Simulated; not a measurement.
## Electronic structure of LiSi$_{28}$Ge$_{4}$ (cell with a defect) in real space

The calculation's input:

```
crystal:
  lattice:
    - [-5.5007066959, 5.5007066959, 5.5007066959]
    - [5.5007066959, -5.5007066959, 5.5007066959]
    - [5.5007066959, 5.5007066959, -5.5007066959]
  atoms:
    - { symbol: Si, position: [0.2460250983, 0.2460980157, 0.2581973535], spin: 0.091 }
    - { symbol: Si, position: [0.7588552861, 0.7586335906, 0.2601149392], spin: 0.091 }
    - { symbol: Si, position: [0.7528964932, 0.2528964932, 0.7528964932] }
    - { symbol: Si, position: [0.2528964932, 0.7528964932, 0.7528964932] }
    - { symbol: Si, position: [0.5, 0.75, 0.75] }
    - { symbol: Si, position: [0.0, 0.25, 0.75] }
    - { symbol: Si, position: [0.0, 0.75, 0.25] }
    - { symbol: Si, position: [0.490661301, 0.2531398002, 0.2551653689], spin: 0.091 }
    - { symbol: Si, position: [0.25, 0.25, 0.5] }
    - { symbol: Si, position: [0.7424653205, 0.749721187, 0.4844249977], spin: 0.091 }
    - { symbol: Si, position: [0.75, 0.25, 0.0] }
    - { symbol: Si, position: [0.25, 0.75, 0.0] }
    - { symbol: Si, position: [0.2545004942, 0.5071873249, 0.2545238268], spin: 0.091 }
    - { symbol: Si, position: [0.75, 0.0, 0.25] }
    - { symbol: Si, position: [0.75, 0.5, 0.75] }
    - { symbol: Si, position: [0.25, 0.0, 0.75] }
    - { symbol: Si, position: [0.4961424674, 0.7392381293, 0.491559243], spin: 0.091 }
    - { symbol: Si, position: [0.0, 0.2471035068, 0.5] }
    - { symbol: Si, position: [0.0, 0.7471035068, 0.0] }
    - { symbol: Si, position: [0.492216807, 0.2353486411, -0.0032394156], spin: 0.091 }
    - { symbol: Si, position: [0.5, 0.5, 0.7471035068] }
    - { symbol: Si, position: [0.0, 0.0, 0.7471035068] }
    - { symbol: Si, position: [0.0, 0.5, 0.2471035068] }
    - { symbol: Si, position: [0.5, 0.0, 0.2471035068] }
    - { symbol: Si, position: [0.7426540613, 0.5063117195, 0.5009814622], spin: 0.091 }
    - { symbol: Si, position: [0.2471035068, 0.0, 0.5] }
    - { symbol: Si, position: [0.2453825895, 0.4919383175, -0.0173872746], spin: 0.091 }
    - { symbol: Si, position: [0.7471035068, 0.0, 0.0] }
    - { symbol: Ge, position: [0.0, 0.5, 0.5] }
    - { symbol: Ge, position: [0.5, 0.0, 0.5] }
    - { symbol: Ge, position: [0.4950448324, 0.4953552032, -0.0045828023], spin: 0.091 }
    - { symbol: Ge, position: [0.0, 0.0, 0.0] }
    - { symbol: Li, position: [0.4862243918, 0.5022564113, 0.2522486682], spin: 0.091 }
  host:
    lattice:
      - [5.5007066959, 0.0, 0.0]
      - [0.0, 5.5007066959, 0.0]
      - [0.0, 0.0, 5.5007066959]
    atoms:
      - { symbol: Si, position: [0.2528964932, 0.2528964932, 0.2528964932] }
      - { symbol: Si, position: [0.0, 0.5, 0.5] }
      - { symbol: Si, position: [0.5, 0.5, 0.0] }
      - { symbol: Si, position: [0.5, 0.0, 0.5] }
      - { symbol: Si, position: [0.7471035068, 0.2528964932, 0.7471035068] }
      - { symbol: Si, position: [0.7471035068, 0.7471035068, 0.2528964932] }
      - { symbol: Si, position: [0.2528964932, 0.7471035068, 0.7471035068] }
      - { symbol: Ge, position: [0.0, 0.0, 0.0] }
basis:
  ecutwfc: 420
  xc_grid: 2
kpoints:
  mp_grid: { grid: [3, 3, 3], shift: [0.0, 0.0, 0.0] }
hamiltonian:
  xc: pbe
scf:
  occupations: { method: gaussian, width: 0.02 }
output:
  forces: true
  stress: false
  eigenvalues: true
  populations: true
  charged_corrections:
    defect_position: [0.5, 0.5, 0.25]
    epsilon: [[13.5243, 0.0, 0.0], [0.0, 13.5243, 0.0], [0.0, 0.0, 13.5243]]
  write_density: true
  write_potential: true
  elf: true
  volumetric_format: npy
magnetization:
  spin_polarized: true
relax:
  adjacent_minimum: "off"
  f_tol: 0.025
  max_steps: 45
```

Command:

```sh
dft run input.yaml --threads 4 --pin off --max-ram 10240MiB --backend cpu --events-out ev --progress --plain --runs-dir out
```

The fields are those of the run's last geometry, not of the input's.

The SCF solution may not be the lowest one; the program warned that a starting moment wasn't kept; spin-polarised, but the moments vanished.

These are results of DFT PBE, scalar-relativistic, plane waves, PAW, not measurements.

The density is the valence pseudo-density of a PAW calculation; it isn't the true density close to the nuclei.

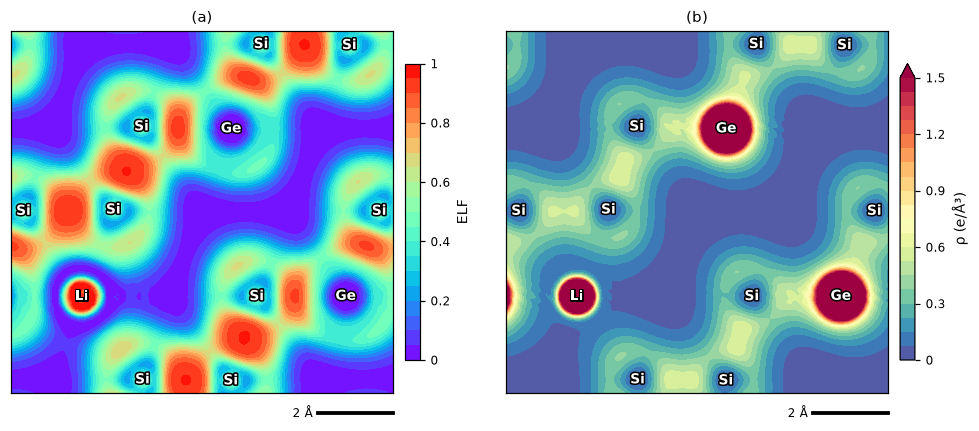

Figure 1. (a) ELF; (b) valence charge density (pseudo) on the (11̄0) plane of the calculation cell.

Interpret the plot.

- The section cuts through Si, Ge and Li sites.
- Si–Si (2.37 Å): ρ at the midpoint is about 0.56 e/Å³; the ELF peaks at about 0.95 between the atoms.
- Si–Ge (2.38 Å): ρ at the midpoint is about 0.55 e/Å³; the ELF peaks at about 0.90 between the atoms.
- Li–Si (2.47 Å): ρ at the midpoint is about 0.21 e/Å³; the ELF peaks at about 0.55 in the valence shell of Si, 1.0 Å from its nucleus, and is about 0.50 at the midpoint.
- Si–Si (2.41 Å): ρ at the midpoint is about 0.53 e/Å³; the ELF peaks at about 0.95 between the atoms.
- Si–Ge (2.45 Å): ρ is about 0.49 e/Å³ halfway; the ELF peaks at about 0.90 between the atoms.
- Between the atoms the lowest density in this plane is 0.006 e/Å³.
- The features right at Li lie inside the PAW spheres, where the map follows smoothed inner orbitals and isn't to be read closely.

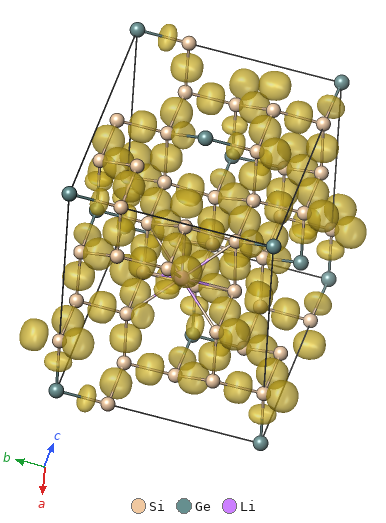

Figure 2. Isosurface of the electron localisation function at 0.8 (yellow), seen at an oblique angle. Only the valence region is drawn (cores and ρ < 0.01 e/Å³ removed). Sticks mark near contacts.

Where are the electrons localised?

At this value the surface marks out 16 regions between bonded Ge–Si atoms and 48 regions between bonded Si–Si atoms, counted in one cell of 33 atoms. Any copies at cell faces, edges or corners count once. Profiles from the grid: Si–Si (2.35 Å): the ELF peaks at about 0.95 between the atoms.

Time and hardware: the PBE relaxation behind this (33 atoms in its input) took 2.8 min of wall time on 4 threads of AMD EPYC 9R45 (Zen 5), with a peak memory of 3 GiB. The machine was shared, and the program was a development build.
